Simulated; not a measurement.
# A series of single points on GaP

System: GaP (R3m, 8 atoms in the cell).
Method: DFT r2SCAN, scalar-relativistic, plane waves, PAW, no spin polarisation.

The 5 runs differ only in the geometry, by a shift of atoms along one path in a fixed cell. The shift s is measured from run 3: P5 moves along the Cartesian direction (0.58, 0.58, 0.58). The structure derives from an entry of the Crystallography Open Database.

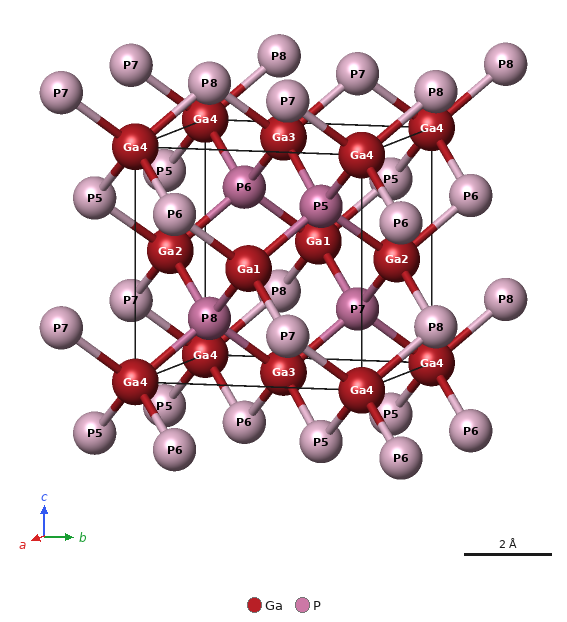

Figure 1. The structure of run 3 (ball-and-stick view of the cell of the calculation, seen slightly off an axis; neighbours outside the cell are drawn fainter; atoms are numbered from 1 in the order of the input). An atom can appear more than once, as a periodic image.

**Input of run 3**
```yaml
crystal:
  lattice:
    - [5.4505, 0.0, 0.0]
    - [0.0, -5.4505, 0.0]
    - [0.0, 0.0, -5.4505]
  atoms:
    - { symbol: Ga, position: [0.0, 0.5, 0.5] }
    - { symbol: Ga, position: [0.5, 0.0, 0.5] }
    - { symbol: Ga, position: [0.5, 0.5, 0.0] }
    - { symbol: Ga, position: [0.0, 0.0, 0.0] }
    - { symbol: P, position: [0.7552963056, 0.7447036944, 0.7447036944] }
    - { symbol: P, position: [0.25, 0.25, 0.75] }
    - { symbol: P, position: [0.25, 0.75, 0.25] }
    - { symbol: P, position: [0.75, 0.25, 0.25] }
basis:
  ecutwfc: 500
kpoints:
  mp_grid: { grid: [6, 6, 6] }
hamiltonian:
  xc: r2scan
scf:
  occupations: { method: gaussian, width: 0.05 }
output:
  forces: true
  stress: true
  eigenvalues: true
```

Command:
```bash
dft run input.yaml --threads 1 --pin off --max-ram 2560MiB --backend cpu --events-out ev --progress --plain --runs-dir out
```

Run 2 differs from it as follows:
```diff
-    - { symbol: P, position: [0.7552963056, 0.7447036944, 0.7447036944] }
+    - { symbol: P, position: [0.7394073889, 0.7605926111, 0.7605926111] }
```

**Results, with one run withheld**

| run | shift s of P5 (Å) | free energy per atom, from the lowest run given (meV) | pressure (GPa) | gap on the mesh (eV) | force along the path (eV/Å) |
| --- | --- | --- | --- | --- | --- |
| 1 | −0.2500 | 24.03 | 0.38 | 1.64 | 1.896 |
| 2 | −0.1500 | ? | ? | ? | ? |
| 3 | 0.0000 | 0.00 | 0.07 | 1.82 | −0.668 |
| 4 | 0.1000 | 18.12 | 0.33 | 1.77 | −2.303 |
| 5 | 0.1500 | 35.55 | 0.58 | 1.74 | −3.299 |

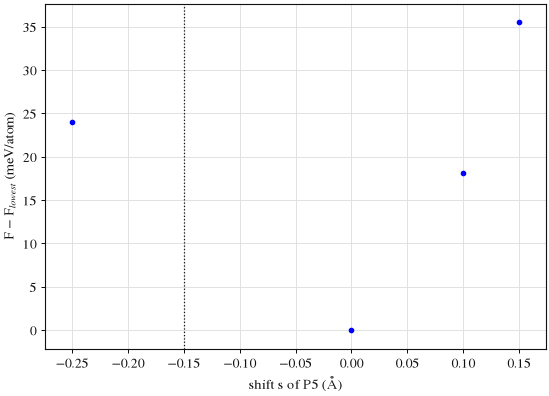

Figure 2. Free energy per atom of the runs given; the dotted line marks run 2.

What should run 2 give?

A quadratic polynomial in the coordinate, fitted to the 4 runs given, misses them by at most 0.91 meV per atom. With x = s − 0.0000, it reads F = −0.42344 + 110.94 x + 835.72 x² (meV per atom). At run 2 it gives 1.74 meV per atom, and the run itself gives 5.09. The slope of the fit gives a force −dF/ds of 1.118 eV/Å along the path (summed over the atoms that move), and the printed forces give 1.090 eV/Å. The fit has its minimum at s = −0.0664 Å. The fit misses that run by 3.35 meV per atom. The gap on the mesh lies between 1.64 eV (run 1) and 1.82 eV (run 3); run 2 has 1.75 eV. These are gaps of this functional on this mesh, which can miss the band edges; they aren't the measured gap.

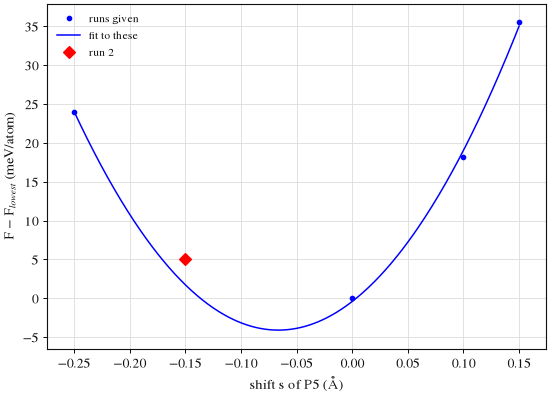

Figure 3. The fit and the withheld run.

**Output, shortened to warnings, some set-up lines, iterations and results (run 2)**
```
Basis set: ecut = 500 eV, 4067 PW (Γ), exchange–correlation on 160×160×160 points (64 copies of the dense FFT grid, shifted against one another)
Symmetry: 6 space group operations
k-points: 32 of 216 (time reversal used)
Initial density: superposition of atomic densities (neutral atoms: chi_scale 0, normalization atom), corrected by the library's trained network
[...]
SCF iter   1: F=—  HF=-18201.849820 eV  |F-HF|=—  |Δ(HF+E_count)|=         —  Δρ=8.77e-3  dr2=7.77e-2  dr2_τ=2.94e-2  ethr=1.77e-3  ⟨swp⟩=8.0  Hψ=6142  notcnv=0  defer=1
SCF iter   2: F=—  HF=-18201.884136 eV  |F-HF|=—  |Δ(HF+E_count)|=   3.43e-2  Δρ=1.98e-3  dr2=4.60e-3  dr2_τ=3.82e-4  ethr=1.08e-4  ⟨swp⟩=2.9  Hψ=3061  notcnv=0  defer=105
SCF iter   3: F=—  HF=-18201.881479 eV  |F-HF|=—  |Δ(HF+E_count)|=   2.66e-3  Δρ=1.89e-3  dr2=2.62e-3  dr2_τ=4.30e-5  ethr=6.38e-6  ⟨swp⟩=2.0  Hψ=2467  notcnv=0  defer=105
SCF iter   4: F=—  HF=-18201.881791 eV  |F-HF|=—  |Δ(HF+E_count)|=   3.11e-4  Δρ=2.78e-4  dr2=8.77e-5  dr2_τ=3.73e-6  ethr=3.64e-6  ⟨swp⟩=1.8  Hψ=1553  notcnv=0  defer=105
SCF iter   5: F=—  HF=-18201.881821 eV  |F-HF|=—  |Δ(HF+E_count)|=   3.06e-5  Δρ=5.47e-5  dr2=5.28e-6  dr2_τ=4.54e-7  ethr=1.22e-7  ⟨swp⟩=2.0  Hψ=1770  notcnv=0  defer=105
SCF iter   6: F=—  HF=-18201.881825 eV  |F-HF|=—  |Δ(HF+E_count)|=   4.14e-6  Δρ=1.49e-5  dr2=3.85e-7  dr2_τ=6.68e-9  ethr=7.34e-9  ⟨swp⟩=2.0  Hψ=2455  notcnv=0  defer=105
SCF iter   7: F=-18201.881825 eV  HF=-18201.881825 eV  |F-HF|=7.01e-8  |Δ(HF+E_count)|=   1.82e-7  Δρ=6.40e-6  dr2=6.76e-8  dr2_τ=4.08e-9  ethr=1.39e-10  ⟨swp⟩=11.6  Hψ=7262  …
SCF 1 converged in 7 iterations: F = -18201.881825 eV  dr2 = 6.76e-8
SCF converged after 7 iterations
Free energy (F): -18201.881825 eV
Harris-Foulkes:  -18201.881825 eV  (|F-HF|=7.01e-8)
Internal energy: -18201.881825 eV  (E = F + TS)
E sigma→0 (E₀):  -18201.881825 eV
Fermi energy:    7.861389 eV
--- Per-component energies (eV) ---
  E_band       = -270.694459
  E_kinetic    = 741.955860
  E_local      = -8811.605905  (includes V_loc(G=0)·N_el)
  E_nonlocal   = 1841.769824
  E_hartree    = 4082.179655
  E_xc         = -483.983425
  E_vxc        = -499.375370  (∫ρ·V_xc dr)
  E_paw        = -10319.204830  (= ΣΔE_a)
  E_vpaw       = -1731.881032  (= ΣTr[D̂ρ^β])
  E_aug_tail   = -0.000164  (compensation charges beyond the density's cutoff)
  E_vtau       = 24.069719  (kinetic-family band-sum trace: ∫τ·v_τ [+ j·A + Jᵃ·Aᵃ] dr)
  E_ewald      = -5250.017192
  E_core_change = -2.975648  (= ΣΔE_core)
  E_smearing   = -0.000000  (= −TS)
  E_closure    = 0.000000  (closes the sum)
  Σ components = -18201.881825   (vs F -18201.881825, Δ=0.00e0)
--- Forces (eV/Å), atoms counted from 1 ---
  atom   1  Ga    -0.29809573    -0.29809573    -0.29809573
  atom   2  Ga    -0.14416322    -0.14416322     0.09049314
  atom   3  Ga    -0.14416322     0.09049314    -0.14416322
  atom   4  Ga     0.09049314    -0.14416322    -0.14416322
  atom   5  P      0.62927885     0.62927885     0.62927885
  atom   6  P     -0.07819990    -0.07819990     0.02305924
  atom   7  P     -0.07819990     0.02305924    -0.07819990
  atom   8  P      0.02305924    -0.07819990    -0.07819990
  max |Σ_I F_I| component: 9.25e-6 eV/Å
--- Stress (GPa, compression-positive) ---
        0.138688      -0.356734      -0.356734
       -0.356734       0.138688      -0.356734
       -0.356734      -0.356734       0.138688
  P = ⅓ Tr σ = 0.1387 GPa (1.387 kbar)
```

Time and hardware: 5 timed runs behind this (r2SCAN single point; inputs of 8 atoms) took 76 to 85 s of wall time each (median 79 s), on one thread of Intel Xeon at 2.5 GHz (Skylake/Cascade Lake). The hosts were shared with other jobs. The program was a development build.
